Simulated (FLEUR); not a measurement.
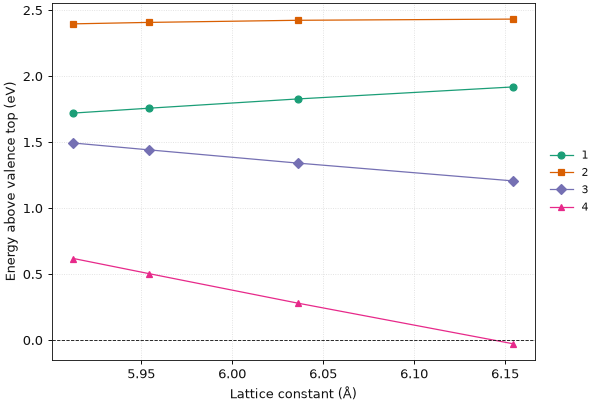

Lowest conduction level at each named k point, counted from the valence-band top at Γ. A negative value at Γ means that the s-like level, then filled, lies under the p-like triplet: the bands are inverted and there is no gap. The curves are numbered.

System: zincblende InAs, space group F-43m (No. 216), 2 atoms in the primitive cell. The cell is scaled uniformly. Level of theory: r2SCAN, all-electron, no spin polarisation, no spin-orbit coupling, 8×8×8 k mesh, Fermi-Dirac smearing of 0.05 eV; code FLEUR MaX-R8.1 (later development tree).

**Which curve belongs to which k point: K, L, X and Γ?**

1 is X; 2 is K; 3 is L; 4 is Γ. Γ falls by 0.65 eV, L falls by 0.28 eV, X rises by 0.20 eV and K rises by 0.03 eV.

**Which of these conduction levels is lowest, and does that change?**

The lowest is the one at Γ, over the whole range.

The meta-GGA is that of a development version, with a GGA for the radial functions and cores and without core tails. Spin-orbit coupling is left out, which matters for In and As. LDA, GGA and most meta-GGA functionals understate gaps. Measured InAs has a positive gap at its own volume; this functional understates it.

Run times: 4 timed runs behind this (r2SCAN equation of state; inputs of 2 atoms) needed 4 to 5.6 min of wall time each, on one thread of Intel Xeon at 2.5 GHz (Skylake/Cascade Lake). Launch command: `inpgen -f crystal.txt -profile fastHighL; fleur_MPI`. The hosts were shared with other jobs, which can slow a run.
